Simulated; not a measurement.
Structure data:

```
CELL_PARAMETERS angstrom
6.03878 0.00000 0.00000
0.00000 6.03878 0.00000
0.00000 0.00000 6.03878
ATOMIC_POSITIONS crystal
Al 0.25000 0.75000 0.75000
Al 0.25000 0.25000 0.75000
Pt 0.00000 0.00000 0.00000
Al 0.25000 0.25000 0.25000
Al 0.25000 0.75000 0.25000
Pt 0.00000 0.50000 0.50000
Al 0.75000 0.75000 0.25000
Al 0.75000 0.25000 0.25000
Pt 0.50000 0.00000 0.50000
Al 0.75000 0.25000 0.75000
Al 0.75000 0.75000 0.75000
Pt 0.50000 0.50000 0.00000
```

**Interpret the file: composition, symmetry and coordination.**

It has the composition Al2Pt. Space group Fm-3m (No. 225), lattice face-centred cubic. It belongs to the family called fluorite (CaF₂ type). There are 12 atoms in the cell: 8 Al, 4 Pt. Each Al atom is coordinated by four Pt in a tetrahedral arrangement at 2.61 Å. The Pt atoms are each bonded to eight Al in a cubic arrangement at 2.61 Å. The bonds build a three-dimensional framework.

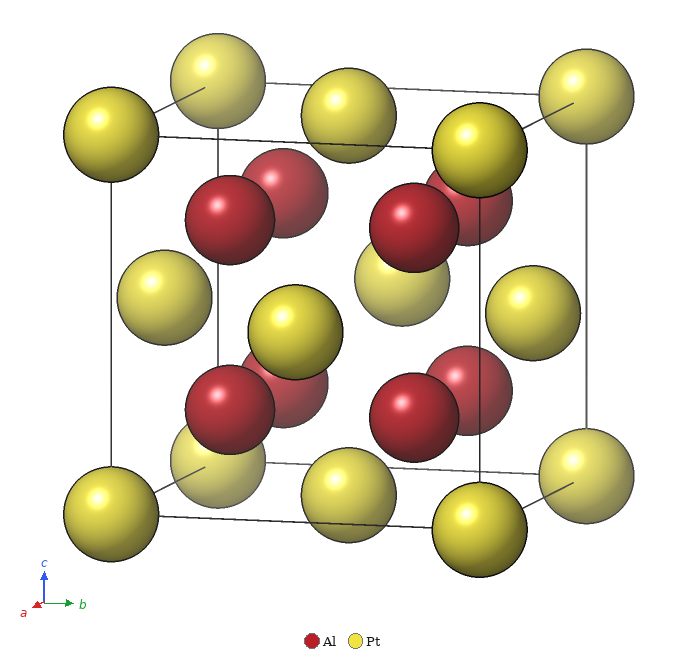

This spheres-only model is shown slightly off an axis. The conventional unit cell is drawn as a box.

Its origin is a structure as deposited in the Crystallography Open Database. The cell was then strained or its atoms displaced on purpose. A calculation with the program used it as input.

At this level of theory the run's own cell isn't at rest (stretched, at -5 GPa), so its distances can differ from those at equilibrium, the more so the softer the solid.

Cost: the PBE single point behind this (3 atoms in its input) took 4.4 s of wall time on one thread (processor not recorded). The program was a development build.
